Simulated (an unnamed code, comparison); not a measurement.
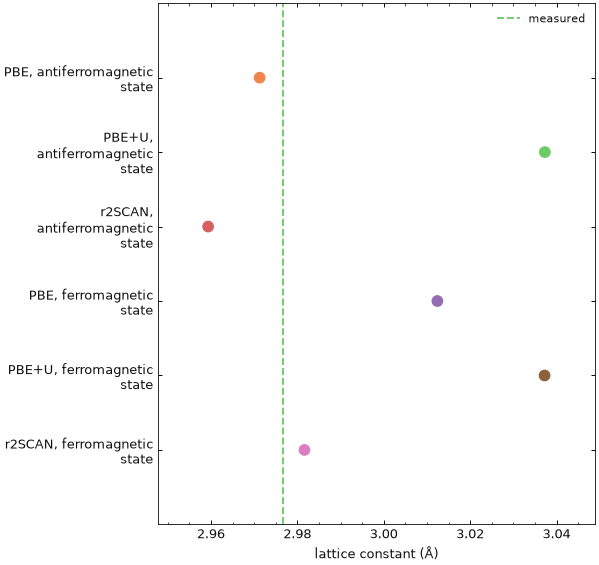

How it was computed, with the unnamed code: density functional and related methods for the ideal system with static nuclei, beside a published experiment.

```
                setting  value
measurement temperature  300 K
```

Figure. Lattice constant a (R-3m, standard setting, hexagonal axes) by several levels of theory beside the measured value for CuCrO₂ (delafossite 3R), space group R-3m (No. 166).

The measurement: powder XRD, Rietveld refinement; polycrystalline, solid-state synthesis at 1473 K.

Settings: PBE, antiferromagnetic state: 420 eV, k mesh 6×8×4, own relaxed cell; PBE+U, antiferromagnetic state: 420 eV, k mesh 8×8×8, own relaxed cell; r2SCAN, antiferromagnetic state: 500 eV, k mesh 6×8×4, own relaxed cell; PBE, ferromagnetic state: 420 eV, k mesh 14×14×14, own relaxed cell; PBE+U, ferromagnetic state: 420 eV, k mesh 10×10×10, own relaxed cell; r2SCAN, ferromagnetic state: 500 eV, k mesh 10×10×10, own relaxed cell.

Levels marked +U use U_eff: Cr 3.7 eV, Cu 4 eV.

The measured value is 2.97670 ± 0.0001 Å. About equally near: r2SCAN, ferromagnetic state; PBE, antiferromagnetic state. From nearest to farthest: r2SCAN, ferromagnetic state 2.982 (+0.2 %); PBE, antiferromagnetic state 2.971 (−0.2 %); r2SCAN, antiferromagnetic state 2.959 (−0.6 %); PBE, ferromagnetic state 3.012 (+1.2 %); PBE+U, ferromagnetic state 3.037 (+2.0 %); PBE+U, antiferromagnetic state 3.037 (+2.0 %) (values in Å). The measurement lies within the span of the levels.

Keep in mind: about the measurement and the calculation: same quantity in the same hexagonal setting; room temperature against static; runs made as convergence tests (coarser mesh, lower cutoff, thinner slab) are left out here.

Notes kept with the whole set of runs made for this paper; some concern runs or levels that aren't shown here:
- Formation energies are given only at levels for which runs of the elements are at hand.
- Runs in an order other than the parallel one start from the cell relaxed with parallel moments.
- Several PBE runs start on purpose from the saved state of the run before and warn of a different spin seed; their moments stay within 0.005 μB of the ground state's.
- Several PBE+U (300 eV and coarse mesh) runs start on purpose from the saved state of the run before and warn of a different spin seed; their moments stay within 0.005 μB of the ground state's.
- Several PBE+U runs start on purpose from the saved state of the run before and warn of a different spin seed; their moments stay within 0.005 μB of the ground state's.
- Several r2SCAN runs start on purpose from the saved state of the run before and warn of a different spin seed; their moments stay within 0.005 μB of the ground state's.
- The PBE state lowers the symmetry to space group 12 (strain up to 1.5 %, atoms up to 0.01 Å off their sites); cell and positions are averaged back to R-3m for the comparison.
- The PBE without spin polarisation cell ends -10 % in volume from the measured start cell (a check made for this comparison, not a message of the program); values at this cell carry that error.
- The PBE without spin polarisation relaxation changes the shape of the cell by up to 11 % along one direction and so leaves the measured structure; properties taken at that cell are left out.
- The PBE+U (300 eV and coarse mesh) energy-volume fit is poor and is not used.
- The r2SCAN state lowers the symmetry to space group 12 (strain up to 0.9 %, atoms up to 0.01 Å off their sites); cell and positions are averaged back to R-3m for the comparison.
- Under +U the open shells can settle in a state that is not the lowest; the run searched for lower states on a coarse mesh only.

Run times: 13 of the runs behind this (unnamed code) needed 13 s to 21 min of wall time each (median 1.9 min), on 1 to 4 threads of various Arm Neoverse and Intel Xeon processors. For example: PBE+U fixed-volume relaxation (4 atoms), 20 s on 4 threads; PBE+U cell relaxation (2 runs, 8 atoms), 34 to 51 s each on 4 threads; PBE cell relaxation (3 runs, 4 to 8 atoms), 1.8 to 2.3 min each on 2 threads; PBE elastic-constant run (8 atoms), 11 min on 2 threads; PBE phonon run, 11 min on 2 threads; PBE+U phonon run, 21 min on 4 threads. Launch command of the longest: `dft run input.yaml --threads 4 --pin off --max-ram 10240MiB --backend cpu --events-out ev --progress --plain --runs-dir out`. Each time covers all that its run computed. The hosts were shared, so the times are rough. The unnamed code was a development build.
